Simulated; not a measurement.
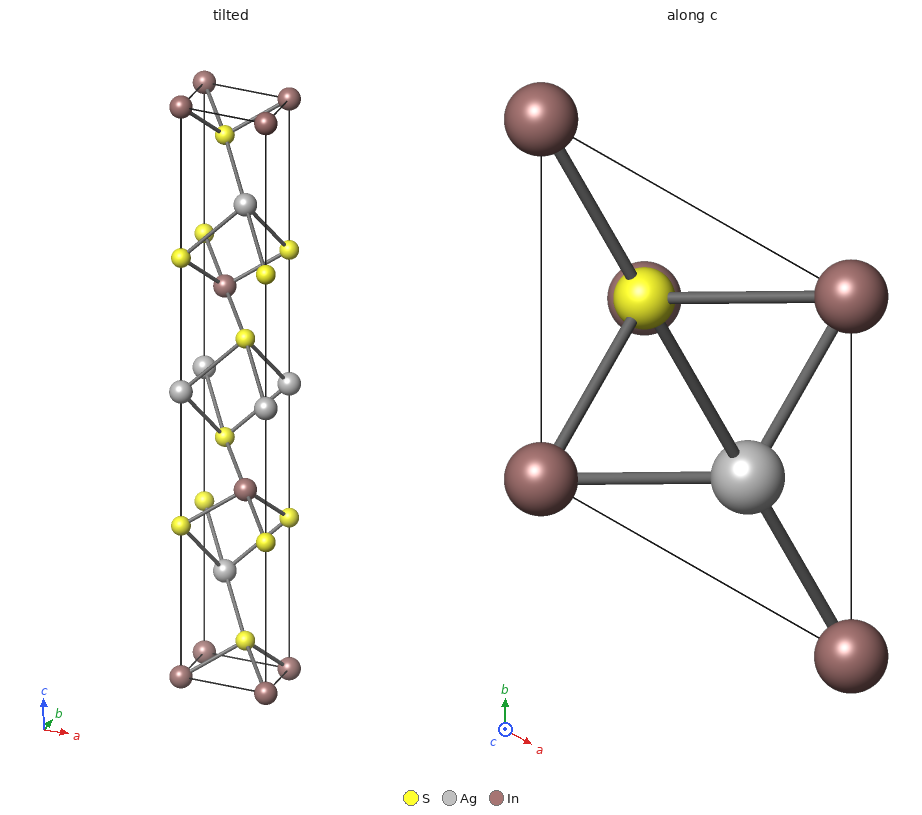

Structure drawing (ball-and-stick), viewed slightly off an axis and along the c axis. Atoms at the boundary of the drawn cell (a repeat of the simulation cell) (the box) are drawn once for each face, edge or corner they touch.

Lattice: a = 3.76 Å, b = 3.79 Å, c = 19.36 Å, α = 90.00°, β = 90.00°, γ = 119.75°.

### What ratio of elements does the structure have?

InAgS$_{2}$. The cell holds 3 In, 3 Ag, 6 S, counting shared atoms by their share.

### What extended units do the bonds make?

The bonds build a three-dimensional framework.

### From which higher-symmetry structure does this one deviate slightly?

Strictly the space group is C2/m (No. 12, within 0.01 Å). It is a distorted form of a rhombohedral (trigonal R) structure, space group R-3m (No. 166) within 0.25 Å: α-NaFeO₂ type.

Origin of the cell: a structure as deposited in the Crystallography Open Database. The cell was then strained or its atoms displaced on purpose. The program was used for an electronic-structure calculation on it.

At this level of theory the cell isn't at rest (compressed, at 6 GPa and force components up to 1.8 eV/Å), so its distances can differ from those at equilibrium, the more so the softer the solid.

Time and hardware: the PBE single point behind this (4 atoms in its input) took 7.2 s of wall time on one thread (processor not recorded). The program was a development build.
